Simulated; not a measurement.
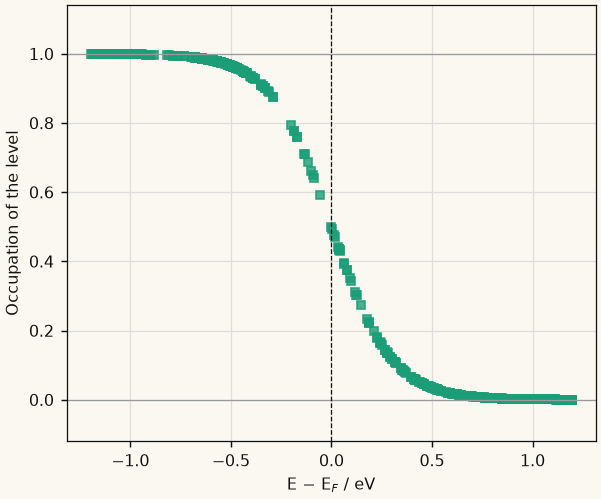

Occupations of the one-electron levels of the k mesh against their energy, from a run on EuCd$_{2}$Sb$_{2}$, space group P-3m1, 10 atoms in the cell, with the program.

Which smearing scheme was used (Fermi-Dirac, Gaussian, Methfessel-Paxton or cold), and about what width?

Fermi-Dirac smearing with a width of 0.15 eV. The occupations stay between 0 and 1 and have long exponential tails; the slope at the Fermi level is 1/(4 × width).

The run behind this (10 atoms in its input) took 6.2 min of wall time on one thread of Arm Neoverse V2. The host was shared with other jobs. The program was a development build.
